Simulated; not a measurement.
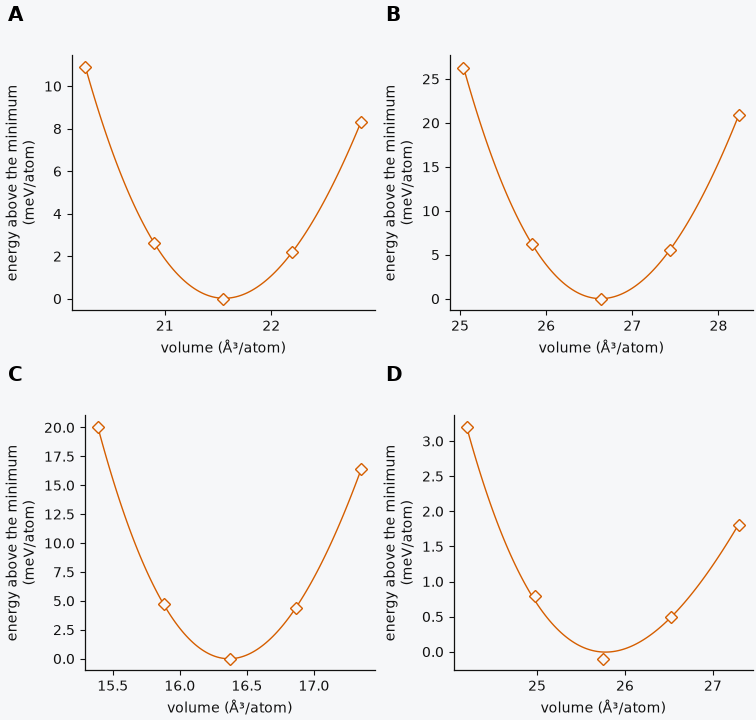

Each panel shows the energy above the minimum against volume for one of these solids: Sb₂Au, Fm-3m (No. 225); ScF₃, Pm-3m (No. 221); TlF, Fm-3m (No. 225); ZnCl₂, I-42d (No. 122).

How it was computed, with an electronic-structure code: third-order Birch-Murnaghan fit to density functional energies at scaled volumes of the given relaxed cell, shape and atoms relaxed at each volume (as far as symmetry leaves them free); energies count from the fitted minimum; plane waves with PAW datasets, Γ-centred k mesh. Level: r2SCAN, no spin polarisation.

### Which panel belongs to which solid?

A is TlF (energy above the minimum from 0.0 meV/atom to 10.9 meV/atom, V0 21.56 Å³/atom, B0 39 GPa); B is Sb₂Au (energy above the minimum from 0.0 meV/atom to 26.3 meV/atom, V0 26.63 Å³/atom, B0 78.1 GPa); C is ScF₃ (energy above the minimum from 0.0 meV/atom to 20.0 meV/atom, V0 16.37 Å³/atom, B0 98.4 GPa); D is ZnCl₂ (energy above the minimum from −0.1 meV/atom to 3.2 meV/atom, V0 25.78 Å³/atom, B0 8.3 GPa).

For ZnCl₂, limits of the calculation: pressure derivative unusual.

Time and hardware: 19 of the runs behind this (inputs of 2 to 6 atoms) took 15 s to 4.3 min of wall time each (median 24 s), on one thread of Arm Neoverse V1 (where recorded). Some hosts were shared, and the program was a development build.
